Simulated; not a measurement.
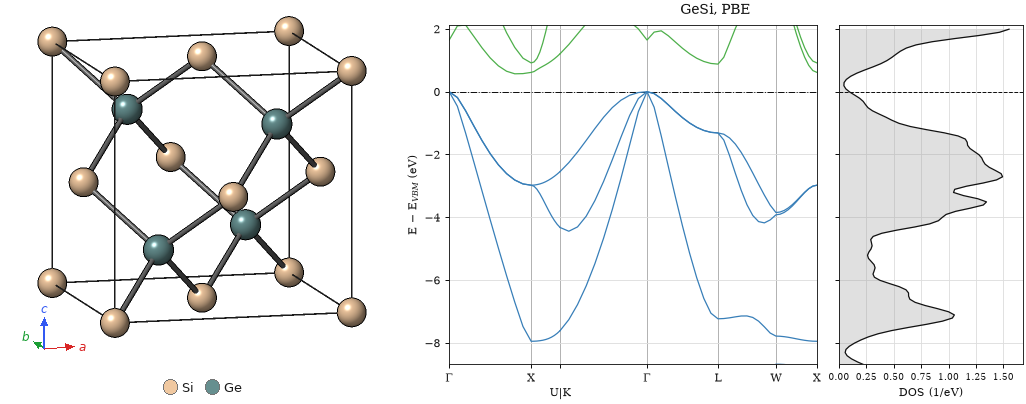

Band structure and density of states, beside the structure. Energies are counted from the top of the valence band. The DOS curve is built from the levels of the k mesh with Gaussians 0.55 eV wide, which also blur the band edges; ripples of that width can come from the mesh.

Calculation on zincblende GeSi, space group F-43m, 2 atoms in the primitive cell, relaxed with r2SCAN; cubic a = 5.545 Å.

Computed with an electronic-structure code: PBE, built-in PAW set, no spin polarisation, no spin-orbit coupling, 8×8×8 k mesh, 420 eV cutoff, Fermi-Dirac smearing of 0.02 eV.

**Metal, semiconductor or insulator, and what is the gap?**

The bands leave a gap. The gap along this path is 0.57 eV and indirect, from the valence-band top at Γ to the conduction-band bottom between Γ and X; the smallest direct gap is 1.65 eV, at Γ. At X the lowest conduction band lies only 0.04 eV higher.

**How many bands meet at the valence-band top?**

Three bands meet at the valence-band top at Γ: it is triply degenerate (spin aside).

**What are the direct gaps at Γ, L and X?**

The direct gaps are 1.65 eV at Γ, 2.19 eV at L and 3.59 eV at X.

Spin-orbit coupling is left out, which matters for Ge. LDA, GGA and most meta-GGA functionals understate gaps. The cell comes from a database of computed structures, and whether it is the stable form of this composition wasn't checked.

The PBE band structure behind this (2 atoms in its input) took 2.9 s on 2 threads of Arm Neoverse N1, with a peak memory of 0.3 GiB. Command: `dft run input.yaml --threads 2 --pin off --max-ram 2211MiB --backend cpu --events-out ev --progress --plain --runs-dir out`. The host was shared with other jobs. The program was a development build.
